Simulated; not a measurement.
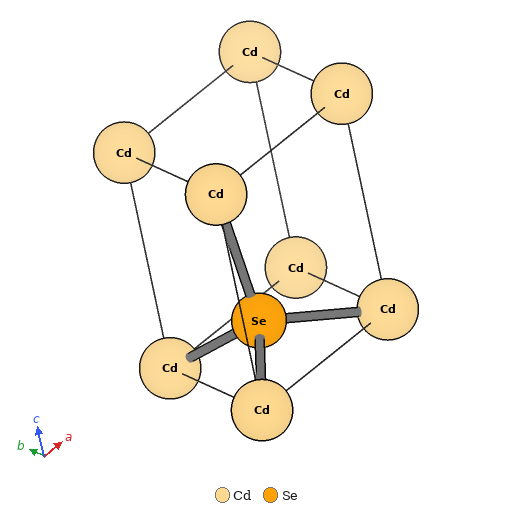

System: CdSe, space group F-43m (No. 216). The picture shows the cell.

Input of the run:
```
crystal:
  lattice:
    - [0.0, 3.0702711986, 3.0702711986]
    - [3.0702711986, 0.0, 3.0702711986]
    - [3.0702711986, 3.0702711986, 0.0]
  atoms:
    - { symbol: Cd, position: [0.0, 0.0, 0.0] }
    - { symbol: Se, position: [0.25, 0.25, 0.25] }
hamiltonian:
  xc: pbe
  pseudopotentials: { kind: paw }
kpoints:
  mp_grid: { grid: [6, 6, 6] }
scf:
  occupations: { method: fixed }
output:
  forces: true
  stress: true
elastic:
  mode: relaxed_ion
  stencil: two_point
```

Launched with:
```bash
dft run input.yaml --threads 2 --pin off --max-ram 5632MiB --backend cpu --events-out ev --progress --plain --runs-dir out
```

Calculation: plane-wave DFT, no spin polarisation; elastic constants in Voigt order on the axes of the given cell. Level: PBE.

| setting | value |
| --- | --- |
| k mesh | 6×6×6 |
| occupations | fixed |
| potentials | built-in PAW |
| wave cutoff | 420 eV |
| density cutoff | 1680 eV |
| program settings | xc grid level 2, xc grid task forces |

Describe the result: the Young's modulus as a function of direction in the xy, xz and yz planes.

Over all directions E runs from 23 to 56 GPa, a ratio of 2.4. E is 23 GPa along x, y and z alike, and 56 GPa along the body diagonal x + y + z. The Hill averages are K = 51 GPa and G = 14 GPa; K/G = 3.50.

Stiffness matrix C (GPa), Voigt order:
```tsv
	xx	yy	zz	yz	xz	xy
xx	61.7	45.3	45.3	0.0	0.0	0.0
yy	45.3	61.7	45.3	0.0	0.0	0.0
zz	45.3	45.3	61.7	0.0	0.0	0.0
yz	0.0	0.0	0.0	21.2	0.0	0.0
xz	0.0	0.0	0.0	0.0	21.2	0.0
xy	0.0	0.0	0.0	0.0	0.0	21.2
```

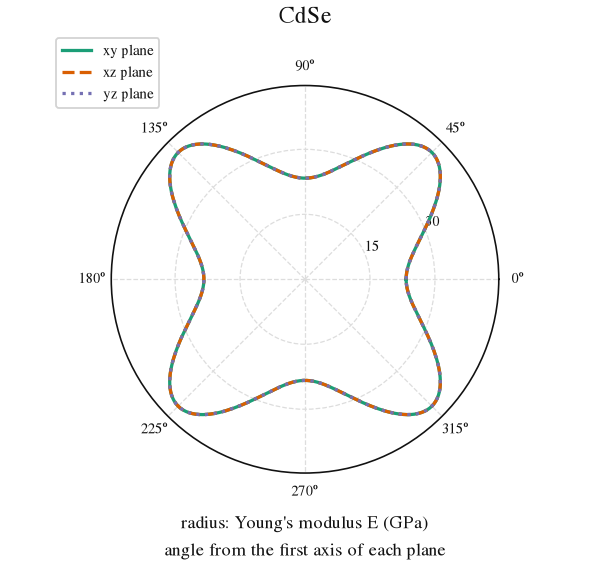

Timing: the PBE elastic-constant run behind this (2 atoms in its input) needed 83 s on 2 threads of Intel Xeon at 2.5 GHz (Skylake/Cascade Lake), with a peak memory of 0.43 GiB. The host was shared, and the program was a development build.
